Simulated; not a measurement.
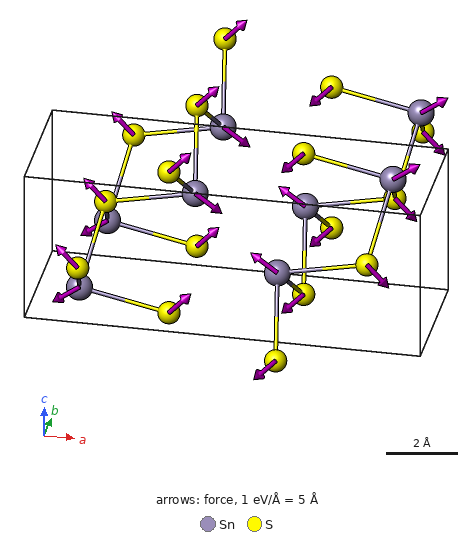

Starting geometry of solid SnS (set up in Pnma) with the computed forces as purple arrows. The picture is a ball-and-stick view of the cell of the calculation, repeated 1 × 2 × 1 with one cell outlined, seen from a free direction.

Theory: DFT PBE, scalar-relativistic, plane waves, PAW.

Input
```yaml
crystal:
  lattice:
    - [11.39201851, 0.0, 0.0]
    - [0.0, 3.95685521, 0.0]
    - [0.0, 0.0, 4.53281069]
  atoms:
    - { symbol: Sn, position: [0.62163275, 0.25, 0.36953984] }
    - { symbol: Sn, position: [0.37836725, 0.75, 0.63046016] }
    - { symbol: Sn, position: [0.87836725, 0.75, 0.86953984] }
    - { symbol: Sn, position: [0.12163275, 0.25, 0.13046016] }
    - { symbol: S, position: [0.34749746, 0.25, 0.0105968] }
    - { symbol: S, position: [0.65250254, 0.75, 0.9894032] }
    - { symbol: S, position: [0.15250254, 0.75, 0.5105968] }
    - { symbol: S, position: [0.84749746, 0.25, 0.4894032] }
basis:
  ecutwfc: 420
kpoints:
  mp_grid: { grid: [4, 8, 6] }
hamiltonian:
  xc: pbe
scf:
  occupations: { method: gaussian, width: 0.02 }
output:
  forces: true
  stress: true
  eigenvalues: true
  write_density: true
  write_potential: true
  elf: true
  volumetric_format: npy
relax:
  adjacent_minimum: "off"
  f_tol: 0.005
  max_steps: 80
  cell: { stress_tol: 0.05 }
```

Launched with:
```bash
dft run input.yaml --threads 4 --pin off --max-ram 10240MiB --backend cpu --events-out ev --progress --plain --runs-dir out
```

Question: What follows when this structure is relaxed?

Answer: It isn't relaxed: the largest force vector, on Sn atoms, is 0.20 eV/Å. The final displacements follow the starting forces only in part (cosine between the two patterns 0.68). After 5 accepted moves (6 points after the start) the energy has fallen by 3.9 meV per atom. Largest force component: 0.16 eV/Å at the start, 0.0019 eV/Å at the end. Pressure: 1.22 GPa at the start and 0.00 GPa at the end. The SCF was repeated once at an unchanged geometry on a basis and grid sized afresh for the cell, which shifted the energy by less than 0.05 meV per atom at most. The largest moves relative to the cell, 0.060 Å, are those of S5, S6, S7 and S8. S5 goes roughly along [1 0 3]. Largest moves by element: S 0.060 Å, Sn 0.001 Å. Cell: a 11.392 → 11.447 Å (+0.5 %), b 3.957 → 4.022 Å (+1.7 %), c 4.533 → 4.457 Å (−1.7 %). Volume +0.4 %. Some distances before and after: Sn1–S6 2.647 → 2.684 Å, Sn1–S8 2.630 → 2.658 Å. The space group stays Pnma (No. 62). Cost: 73 s on 4 threads of Arm Neoverse V1, with other jobs on the host, peak memory 0.85 GiB.
